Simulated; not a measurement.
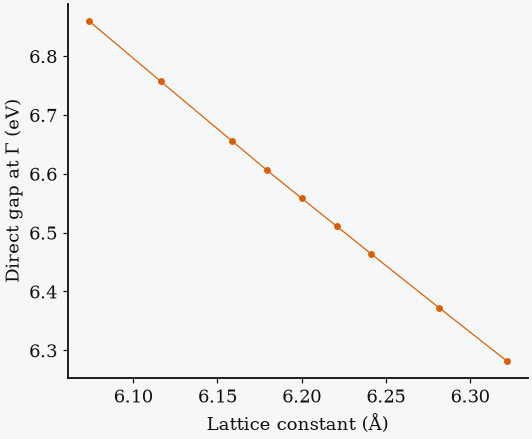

Direct gap at Γ.

System: fluorite-type BaF₂, space group Fm-3m, 3 atoms in the primitive cell. The cell is scaled uniformly. Level of theory: LDA, built-in PAW set, no spin polarisation, no spin-orbit coupling, 8×8×8 k mesh, 420 eV cutoff, Fermi-Dirac smearing of 0.01 eV.

Question: How does this gap move from a = 6.074 Å to a = 6.322 Å?

Answer: Γ falls by 0.58 eV.

Question: What is the deformation potential dE/d ln V?

Answer: A straight line against ln V has a slope of −4.8 eV at Γ.

The values:
| cell | Γ (eV) | pressure (GPa) |
| --- | --- | --- |
| a = 6.074 Å | 6.86 | −1.0 |
| a = 6.116 Å | 6.76 | −2.3 |
| a = 6.158 Å | 6.66 | −3.5 |
| a = 6.179 Å | 6.61 | −4.1 |
| a = 6.200 Å | 6.56 | −4.6 |
| a = 6.221 Å | 6.51 | −5.0 |
| a = 6.241 Å | 6.46 | −5.5 |
| a = 6.282 Å | 6.37 | −6.3 |
| a = 6.322 Å | 6.28 | −7.0 |

The smallest gap over all k points computed is 6.71, 6.62, 6.54, 6.49, 6.45, 6.41, 6.37, 6.29 and 6.21 eV in turn; it lies up to 0.15 eV under the lowest value plotted. The PAW data sets were made with another functional. Spin-orbit coupling is left out, which matters for Ba. LDA, GGA and most meta-GGA functionals understate gaps.

Cost: 9 timed runs behind this (inputs of 3 atoms) took 2.9 to 18 s of wall time each (median 3.6 s), on one thread of Arm Neoverse V1 or Arm Neoverse V2. Launch command: `dft run input.yaml --threads 1 --pin off --max-ram 4096MiB --backend cpu --events-out ev --progress --plain --runs-dir out`. The hosts were shared, so the times are rough. The program was a development build.
